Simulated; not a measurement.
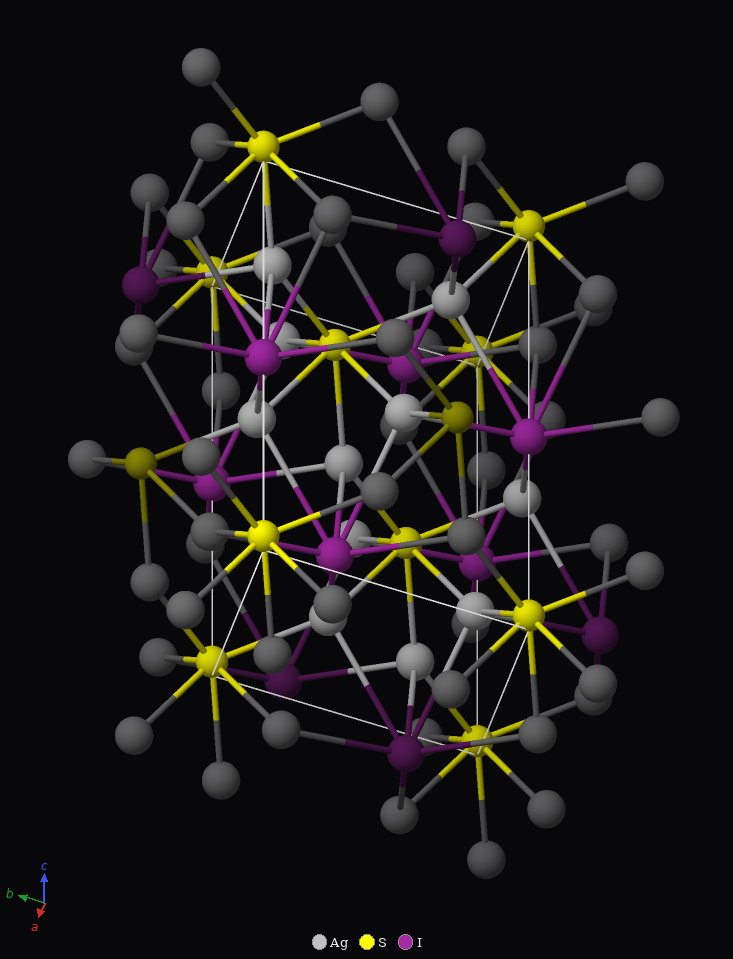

The image is a ball-and-stick drawing of a crystal, viewed from a general direction. The parallelepiped is the conventional unit cell. Bonded atoms from the next cells complete the picture, in fainter colours.

Ag$_{3}$SI, space group R3 (No. 146), a = 6.92 Å, b = 6.92 Å, c = 8.55 Å, α = 90.00°, β = 90.00°, γ = 120.00°.

Setup: DFT, PBE with spin-orbit coupling, plane waves, PAW; plane waves up to 420 eV, k-points about 0.21 Å⁻¹ apart, Fermi-Dirac smearing of 0.02 eV, no moments seeded, so the run stays non-magnetic, spinor wavefunctions.

### Does it come out as a metal, or with a gap?

A semiconductor at this level, with a gap of 0.41 eV, indirect; the smallest direct gap is 0.87 eV.

### How far is the cell from zero pressure?

The computed pressure is 1.0 GPa (compressed: it would expand).

The structure was taken from a structure as deposited in the Crystallography Open Database. Earlier steps of the study may have refined or changed the cell and positions. A calculation with the program used it as input.
